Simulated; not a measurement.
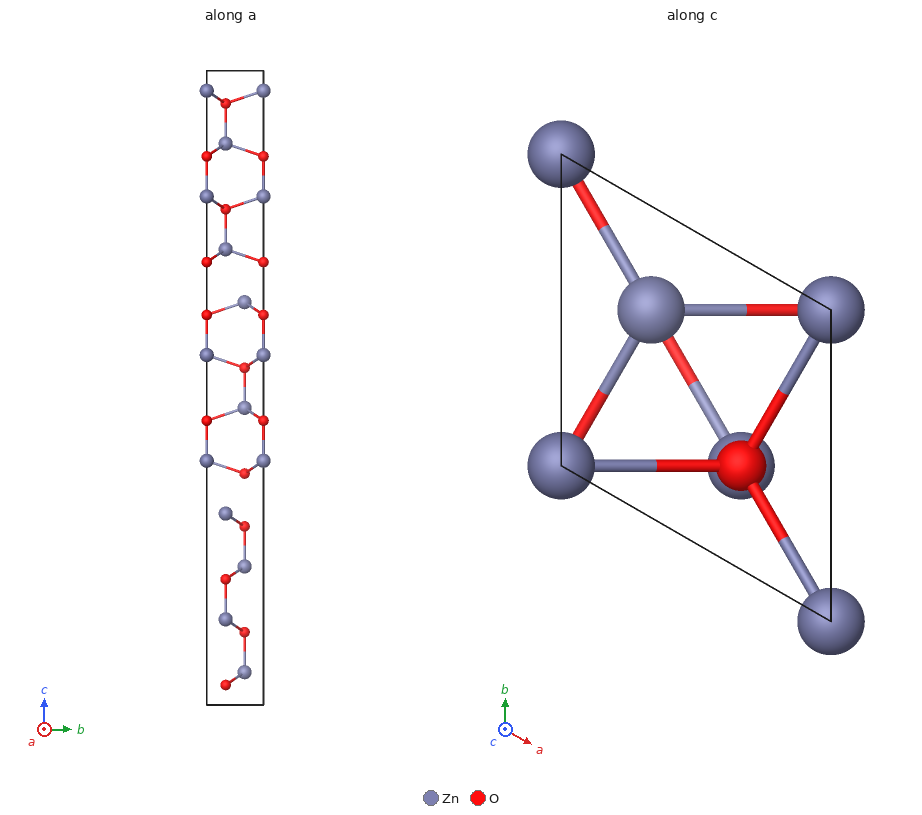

Ball-and-stick drawing of the structure, looking along the a axis and along the c axis. The edges of the conventional unit cell are marked.

ZnO, space group R3m (No. 160), a = 3.28 Å, b = 3.28 Å, c = 31.76 Å, α = 90.00°, β = 90.00°, γ = 120.00°.

Run with DFT PBE, scalar-relativistic, plane waves, PAW and these settings: 420 eV cutoff, k-points about 0.25 Å⁻¹ apart, Gaussian smearing of 0.05 eV, no spin polarisation.

**Predict the gap.**

A semiconductor at this level, with a gap of 0.26 eV on the k-mesh (the true edges may lie between mesh points, so the gap can be somewhat smaller).

**Give the pressure and its sign.**

The computed pressure is -1.2 GPa (stretched: it would shrink). The stress isn't hydrostatic: its largest component is 3.0 GPa in size.

The structure was taken from a measured structure from the Crystallography Open Database. The cell was then strained or its atoms displaced on purpose. It was run through an electronic-structure code as a DFT input.

A run of the PBE single point behind this (8 atoms in its input) needed 13 s (wall time) on 2 threads of Arm Neoverse V2, with a peak memory of 0.48 GiB. The host was shared with other jobs. The program was a development build.
